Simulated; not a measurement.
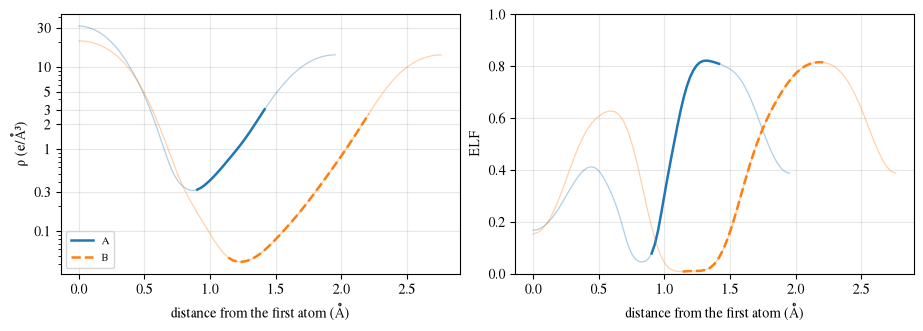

Figure 1: NaMgF3. Valence charge density (pseudo) and ELF along straight lines between neighbouring atoms. Thin, pale parts lie inside the atomic spheres.

Space group Pm-3m; a cell that goes back to a database of computed crystals (as listed there, or changed since), not necessarily the ambient phase.

These are results of an electronic-structure code, Kohn-Sham DFT of a periodic cell, PBEsol, built-in PAW, not measurements.

In a PAW calculation such maps are meaningful between the atoms, not at the nuclei.

Which curve belongs to which contact (Mg–F and Na–F)? The first atom named is at distance zero.

Curve A: Mg–F (1.95 Å): ρ at the midpoint is about 0.38 e/Å³; the ELF peaks at about 0.80 in the valence shell of F, 0.6 Å from its nucleus, and is about 0.25 at the midpoint: a largely ionic contact. Curve B: Na–F (2.76 Å): ρ is about 0.05 e/Å³ halfway, with its minimum of 0.04 e/Å³ about 1.2 Å from Na; the ELF is about 0.05 at the midpoint; a largely ionic contact.

The PBEsol cell relaxation behind this (5 atoms in its input) needed 3.8 s of wall time on 2 threads of Intel Xeon 6975P-C (Granite Rapids), with a peak memory of 0.4 GiB. The host was shared, so the time is rough. The program was a development build.
